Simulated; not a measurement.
AlAu₂: several calculations on one system

Part 1: Relaxation

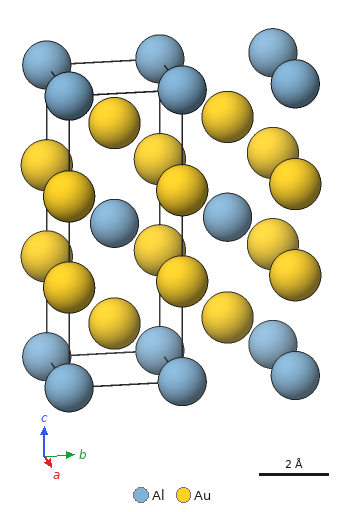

A crystal of AlAu2 (set up in I4/mmm), before the relaxation. The picture is a spheres-only view of the conventional cell (2 times the calculation's cell), repeated 1 × 2 × 1 with one cell outlined, seen slightly off an axis. Lengths and directions refer to the drawn axes.

Level of theory: DFT PBE, scalar-relativistic, plane waves, PAW.

Input file:
```yaml
crystal:
  lattice:
    - [-1.671514475, 1.671514475, 4.39907524]
    - [1.671514475, -1.671514475, 4.39907524]
    - [1.671514475, 1.671514475, -4.39907524]
  atoms:
    - { symbol: Al, position: [0.0, 0.0, 0.0] }
    - { symbol: Au, position: [0.6562728, 0.6562728, 0.0] }
    - { symbol: Au, position: [0.3437272, 0.3437272, 0.0] }
basis:
  ecutwfc: 420
kpoints:
  mp_grid: { grid: [18, 18, 18] }
hamiltonian:
  xc: pbe
scf:
  occupations: { method: gaussian, width: 0.1 }
output:
  forces: true
  stress: true
  eigenvalues: true
relax:
  adjacent_minimum: "off"
  f_tol: 0.005
  max_steps: 80
  cell: { stress_tol: 0.05 }
```

Q: Predict the outcome.

A: Over 3 accepted moves (5 points after the start) the energy falls by 5.7 meV per atom. The largest force component goes from 0.016 to 0.00013 eV/Å. The pressure goes from 4.00 to 0.00 GPa. The line search rejected the trial step at point 1 of the run, counted from 0. The SCF was repeated once at an unchanged geometry on a basis and grid sized afresh for the cell, which shifted the energy by 0.2 meV per atom at most. The atoms keep their places relative to the cell (all moves are under 0.005 Å). Cell: a = b 3.343 → 3.369 Å (+0.8 %), c 8.798 → 8.906 Å (+1.2 %). Volume +2.8 %. Some distances before and after: Al1–Au2 3.024 → 3.065 Å, Au2–Au3 2.882 → 2.913 Å, Au2–Au3 (another image) 2.750 → 2.776 Å, Al1–Au2 (another image) 2.735 → 2.757 Å. The space group stays I4/mmm (No. 139).

After the run, drawn alike:

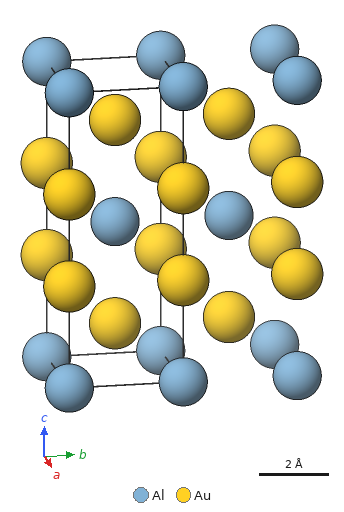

Part 2: A change

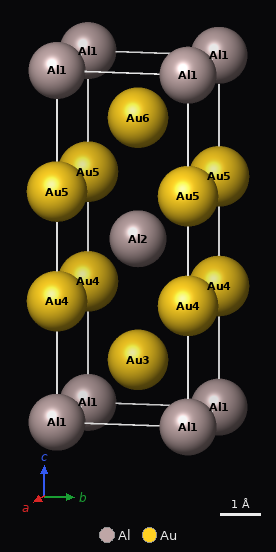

Reference structure: crystalline AlAu2 (set up in I4/mmm). The picture is a spheres-only view of the cell of the calculation, seen slightly off an axis.

All numbers below come from DFT PBE, scalar-relativistic, plane waves, PAW. Set-up: plane-wave cutoff 420 eV; k-point mesh 10 × 10 × 4; occupations gaussian; smearing width 0.1 eV; no spin polarisation.

Change: Strain along c alone, −3.0 %, is applied. The other axes are held and the atoms relaxed.

**What is the effect?**

Cell: a = b unchanged at 3.369 Å, c 8.906 → 8.639 Å (−3.0 %). Volume −3.0 %. The largest moves relative to the cell, 0.018 Å, are those of Au3, Au4, Au5 and Au6. Au6 goes along −c. Al stays in place. Among the bonded contacts that change: Al–Au 3.065 → 2.955 Å, Au–Au 2.913 → 2.864 Å, Au–Au 2.776 → 2.729 Å, Al–Au 2.757 → 2.745 Å. The space group stays I4/mmm (No. 139). It costs 9.0 meV per atom. The pressure goes from −0.1 to 4.7 GPa. The principal stresses (compression positive) are 6.1 GPa along c and 4.0 GPa across it.

The changed structure in the same view:

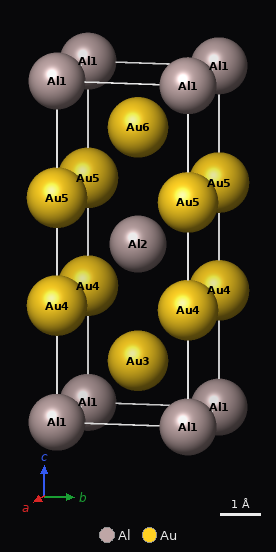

Part 3: Series

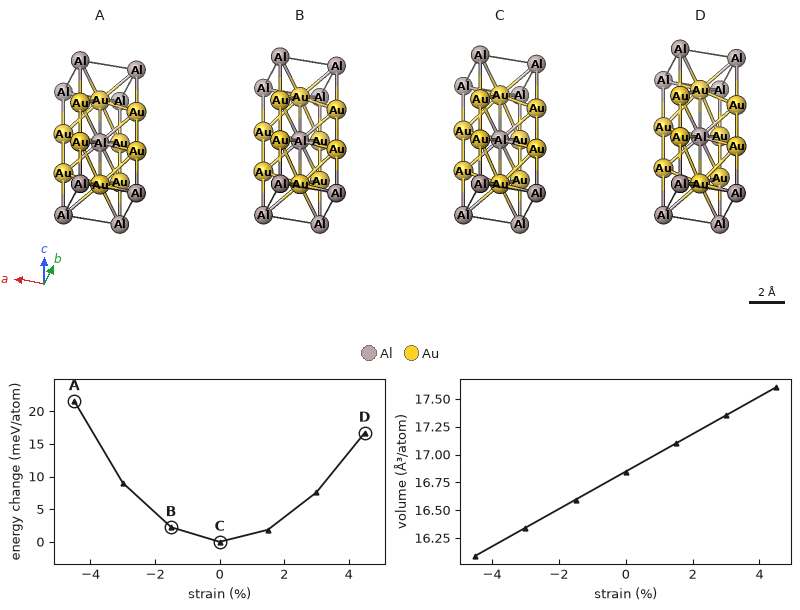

Members of a series of calculations on solid AlAu₂ (set up in I4/mmm), marked on the first curve. A ball-and-stick model of the cell of the calculation, seen from a free direction.

All numbers below come from DFT PBE, scalar-relativistic, plane waves, PAW. Set-up: plane-wave cutoff 420 eV; k-point mesh 10 × 10 × 4; occupations gaussian; smearing width 0.1 eV; no spin polarisation.

### Which kind of strain is it, and how does the structure respond?

Strain along c alone, the other axes held, atoms relaxed. A (strain −4.5 %): energy change 21.5 meV/atom, volume 16.09 Å³ per atom. B (strain −1.5 %): energy change 2.2 meV/atom, volume 16.59 Å³ per atom. C (strain 0.0 %): energy change 0.0 meV/atom, volume 16.85 Å³ per atom. D (strain 4.5 %): energy change 16.7 meV/atom, volume 17.61 Å³ per atom. The rest compares A with D. The volume changes by +9.4 %, with a = b unchanged at 3.369 Å, c 8.505 → 9.307 Å (+9.4 %). Some distances before and after: Al–Au 2.900 → 3.232 Å, Au–Au 2.840 → 2.992 Å, Au–Au 2.706 → 2.843 Å.

Wall times, where recorded: PBE single point (6 atoms), 14 s; PBE relaxation (6 runs, 6 atoms), 43 to 71 s each; PBE cell relaxation (3 atoms), 3 min. They ran on one thread (processor not recorded). Each time covers all that its run computed. The program was a development build.
